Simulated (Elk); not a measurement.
**Single-point calculation, with input and output: LaCu$_{2}$ (part 2 of 2)**

The same run, continued: LaCu$_{2}$ (P6/mmm, 3 atoms in the cell); DFT, PBE, all-electron APW+lo, speed of light scaled, Dirac cores, scalar-relativistic bands with second-variational spin-orbit coupling (Elk 11.2.3 (patched build)); R·Gmax 7.5, 8×8×8 k-mesh. The structure derives from an entry of the Crystallography Open Database. It belongs to a series of runs on one base structure; here: speed of light scaled by 0.75.

Geometry of the input (Å; fractional positions):
```
4.3450  0.0000  0.0000
-2.1725  3.7629  0.0000
0.0000  0.0000  3.8190
La 0.0000  0.0000  0.0000
Cu 0.3333  0.6667  0.5000
Cu 0.6667  0.3333  0.5000
```

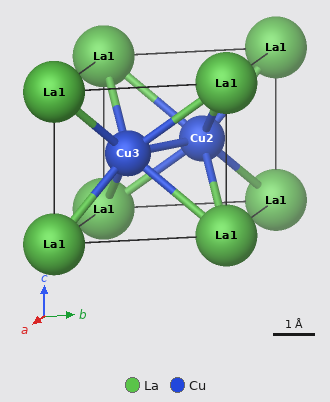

Fig. 1: The structure (ball-and-stick view of the cell of the calculation, seen slightly off an axis; atoms are numbered from 1 in the order of the input).

INFO.OUT, continued
```
Energies :
 Fermi                       :     0.19888967232768
 sum of occupied eigenvalues :     -7355.3888703810
 electron kinetic            :      13411.265381992
 core electron kinetic       :      13013.808962817
 Coulomb                     :     -25149.915458621
 Coulomb potential           :     -20355.179671284
 nuclear-nuclear             :     -1294.9431424954
 electron-nuclear            :     -27382.642947764
 Hartree                     :      3527.6706316384
 Madelung                    :     -14972.325622979
 xc potential                :     -411.47458108832
 xc effective B-field        :    -0.42844655792370E-08
 external B-field            :      0.0000000000000
 exchange                    :     -338.78414805654
 correlation                 :     -5.8889397430030
 electron entropic           :    -0.15160267077759E-02
 total energy                :     -12083.324680456
 (external B-field energy excluded from total)

Charges :
 core                        :    70.00000000
 valence                     :    45.00000000
 interstitial                :    6.582542007
 muffin-tins (core leakage)
  species : 1 (La)
   atom 1                    :    54.58474941     (  0.6876438745E-03)
  species : 2 (Cu)
   atom 1                    :    26.91635429     (  0.3420965707E-03)
   atom 2                    :    26.91635429     (  0.3420965707E-03)
 total in muffin-tins        :    108.4174580
 total calculated charge     :    114.9988604
 total charge                :    115.0000000
 error                       :   0.1139618768E-02

Moments :
 interstitial                :  -0.4462356348E-26 -0.3032738315E-26  0.7968092329E-26
 muffin-tins
  species : 1 (La)
   atom 1                    :  -0.3457931169E-22 -0.4099183058E-22 -0.1931836093E-22
  species : 2 (Cu)
   atom 1                    :   0.1717769240E-19  0.5709618086E-19  0.5733468270E-20
   atom 2                    :   0.1717769240E-19  0.5709618086E-19  0.5733468270E-20
 total in muffin-tins        :   0.3432080549E-19  0.1141513699E-18  0.1144761818E-19
 total moment                :   0.3432080103E-19  0.1141513669E-18  0.1144762615E-19

┌─────────────────┐
│ Loop number : 2 │
└─────────────────┘

Energies :
 Fermi                       :     0.19534710813382
 sum of occupied eigenvalues :     -7355.7150874855
 electron kinetic            :      13414.645428349
 core electron kinetic       :      13014.020744429
 Coulomb                     :     -25153.094703041
 Coulomb potential           :     -20353.268127827
 nuclear-nuclear             :     -1294.9431424954
 electron-nuclear            :     -27390.936124871
 Hartree                     :      3532.7845643258
 Madelung                    :     -14976.460639127
 xc potential                :     -417.09238800663
 xc effective B-field        :    -0.42994056555203E-08
 external B-field            :      0.0000000000000
 exchange                    :     -339.10673232609
 correlation                 :     -5.8895563612290
 electron entropic           :    -0.11764864001667E-02
 total energy                :     -12083.446739865
 (external B-field energy excluded from total)

Charges :
 core                        :    70.00000000
 valence                     :    45.00000000
 interstitial                :    6.403050325
 muffin-tins (core leakage)
  species : 1 (La)
   atom 1                    :    54.50148360     (  0.6880591759E-03)
  species : 2 (Cu)
   atom 1                    :    27.04773304     (  0.3391161578E-03)
   atom 2                    :    27.04773304     (  0.3391161578E-03)
 total in muffin-tins        :    108.5969497
 total calculated charge     :    114.9988428
 total charge                :    115.0000000
 error                       :   0.1157190755E-02

Moments :
 interstitial                :   0.5206231035E-24 -0.2929400055E-24 -0.2028334940E-25
 muffin-tins
  species : 1 (La)
   atom 1                    :  -0.1383778956E-21  0.1206156840E-21 -0.1468804189E-22
  species : 2 (Cu)
   atom 1                    :   0.9348516737E-20 -0.1489931591E-20  0.6565279470E-20
   atom 2                    :   0.9348516737E-20 -0.1489931591E-20  0.6565279470E-20
 total in muffin-tins        :   0.1855865558E-19 -0.2859247499E-20  0.1311587090E-19
 total moment                :   0.1855917620E-19 -0.2859540439E-20  0.1311585061E-19

RMS change in Kohn-Sham potential (target) :   0.4442296792     (  0.1000000000E-05)
Absolute change in total energy (target)   :   0.1220594094     (  0.1000000000E-04)

[... loops left out ...]

┌──────────────────┐
│ Loop number : 19 │
└──────────────────┘

Energies :
 Fermi                       :     0.29048975047322
 sum of occupied eigenvalues :     -7348.1144132339
 electron kinetic            :      13439.401524218
 core electron kinetic       :      13013.177103855
 Coulomb                     :     -25175.890338701
 Coulomb potential           :     -20334.850236712
 nuclear-nuclear             :     -1294.9431424954
 electron-nuclear            :     -27454.957909283
 Hartree                     :      3574.0107130771
 Madelung                    :     -15008.465220346
 xc potential                :     -452.66570073573
 xc effective B-field        :    -0.42977089823294E-08
 external B-field            :      0.0000000000000
 exchange                    :     -341.56882897039
 correlation                 :     -5.8985370170501
 electron entropic           :    -0.74559488025937E-03
 total energy                :     -12083.956926066
 (external B-field energy excluded from total)

Charges :
 core                        :    70.00000000
 valence                     :    45.00000000
 interstitial                :    5.094190117
 muffin-tins (core leakage)
  species : 1 (La)
   atom 1                    :    54.12727213     (  0.6633793576E-03)
  species : 2 (Cu)
   atom 1                    :    27.88926888     (  0.3068181752E-03)
   atom 2                    :    27.88926888     (  0.3068181752E-03)
 total in muffin-tins        :    109.9058099
 total calculated charge     :    114.9986469
 total charge                :    115.0000000
 error                       :   0.1353074134E-02

Moments :
 interstitial                :  -0.1038018546E-21 -0.1261213444E-22  0.3534448503E-23
 muffin-tins
  species : 1 (La)
   atom 1                    :  -0.1251443076E-21 -0.1031272702E-21  0.2925148808E-22
  species : 2 (Cu)
   atom 1                    :  -0.6517359228E-21 -0.2749488079E-20  0.9534061993E-20
   atom 2                    :  -0.6517359228E-21 -0.2749488079E-20  0.9534061993E-20
 total in muffin-tins        :  -0.1428616153E-20 -0.5602103428E-20  0.1909737547E-19
 total moment                :  -0.1532418008E-20 -0.5614715563E-20  0.1910090992E-19

RMS change in Kohn-Sham potential (target) :   0.4656739831E-08 (  0.1000000000E-05)
Absolute change in total energy (target)   :   0.4690040441E-05 (  0.1000000000E-04)

Convergence targets achieved

┌──────────────────┐
│ Loop number : 20 │
└──────────────────┘

Energies :
 Fermi                       :     0.29048974495776
 sum of occupied eigenvalues :     -7348.1144137842
 electron kinetic            :      13439.401523794
 core electron kinetic       :      13013.177103687
 Coulomb                     :     -25175.890338644
 Coulomb potential           :     -20334.850236810
 nuclear-nuclear             :     -1294.9431424954
 electron-nuclear            :     -27454.957909100
 Hartree                     :      3574.0107129516
 Madelung                    :     -15008.465220239
 xc potential                :     -452.66570076443
 xc effective B-field        :    -0.42977092035502E-08
 external B-field            :      0.0000000000000
 exchange                    :     -341.56882896423
 correlation                 :     -5.8985370175831
 electron entropic           :    -0.74559491047021E-03
 total energy                :     -12083.956926426
 (external B-field energy excluded from total)

Charges :
 core                        :    70.00000000
 valence                     :    45.00000000
 interstitial                :    5.094190124
 muffin-tins (core leakage)
  species : 1 (La)
   atom 1                    :    54.12727213     (  0.6633793512E-03)
  species : 2 (Cu)
   atom 1                    :    27.88926887     (  0.3068181712E-03)
   atom 2                    :    27.88926887     (  0.3068181712E-03)
 total in muffin-tins        :    109.9058099
 total calculated charge     :    114.9986469
 total charge                :    115.0000000
 error                       :   0.1353074120E-02

Moments :
 interstitial                :   0.5920619995E-22 -0.5894508419E-22  0.1246465441E-23
 muffin-tins
  species : 1 (La)
   atom 1                    :   0.3807111735E-22  0.6383529333E-22  0.5054568627E-22
  species : 2 (Cu)
   atom 1                    :  -0.9298125400E-21  0.6903366434E-20  0.5523849784E-21
   atom 2                    :  -0.9298125400E-21  0.6903366434E-20  0.5523849784E-21
 total in muffin-tins        :  -0.1821553963E-20  0.1387056816E-19  0.1155315643E-20
 total moment                :  -0.1762347763E-20  0.1381162308E-19  0.1156562109E-20

┌──────────────────────────────┐
│ Self-consistent loop stopped │
└──────────────────────────────┘

Warning : core states of species 1 leak from the muffin-tin :   0.6633793512E-03

Warning : core states of species 2 leak from the muffin-tin :   0.3068181712E-03

Wrote STATE.OUT
```

File EFG.OUT
```
(electric field gradient tensor is in Cartesian coordinates)


Species :    1 (La), atom :    1

 EFG tensor :
  0.2094411813E-01  0.1817780271E-10  0.1166686692E-16
  0.1817780271E-10  0.2094411816E-01  0.9985911555E-17
  0.1166686692E-16  0.9985911555E-17 -0.4188823630E-01
 trace :   0.4857225733E-15
 eigenvalues :
 -0.4188823630E-01  0.2094411813E-01  0.2094411817E-01


Species :    2 (Cu), atom :    1

 EFG tensor :
  0.2560380951     -0.2841531541E-10  0.1095526912E-15
 -0.2841531541E-10  0.2560380950     -0.1295628933E-16
  0.1095526912E-15 -0.1295628933E-16 -0.5120761901
 trace :   0.1887379142E-14
 eigenvalues :
 -0.5120761901      0.2560380950      0.2560380951


Species :    2 (Cu), atom :    2

 EFG tensor :
  0.2560380951     -0.2841538354E-10  0.1075967677E-15
 -0.2841538354E-10  0.2560380950     -0.3175183064E-16
  0.1075967677E-15 -0.3175183064E-16 -0.5120761901
 trace :   0.5107025913E-14
 eigenvalues :
 -0.5120761901      0.2560380950      0.2560380951
```

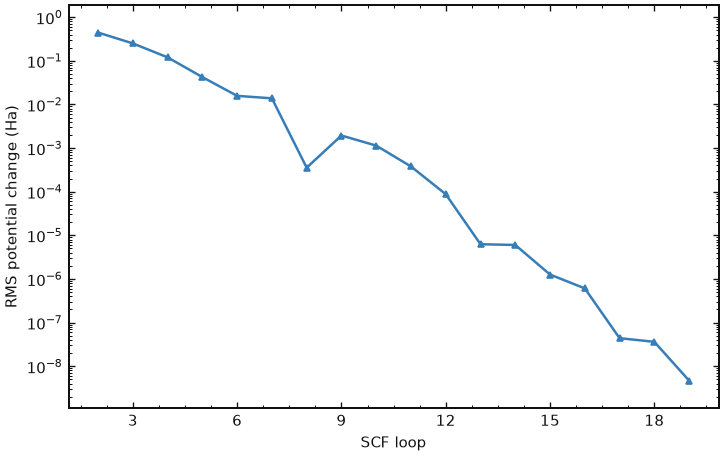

Fig. 2: Convergence of the self-consistent field: RMS potential change against the SCF loop. The residual comes down, with one marked jump up, by a factor of about 5, at step 9.

Run time: the Elk run behind this (3 atoms in its input) took 11 min of wall time on one thread of Intel Xeon Platinum 8488C (Sapphire Rapids). Command: `OMP_NUM_THREADS=1 elk`. The host was shared with other jobs.
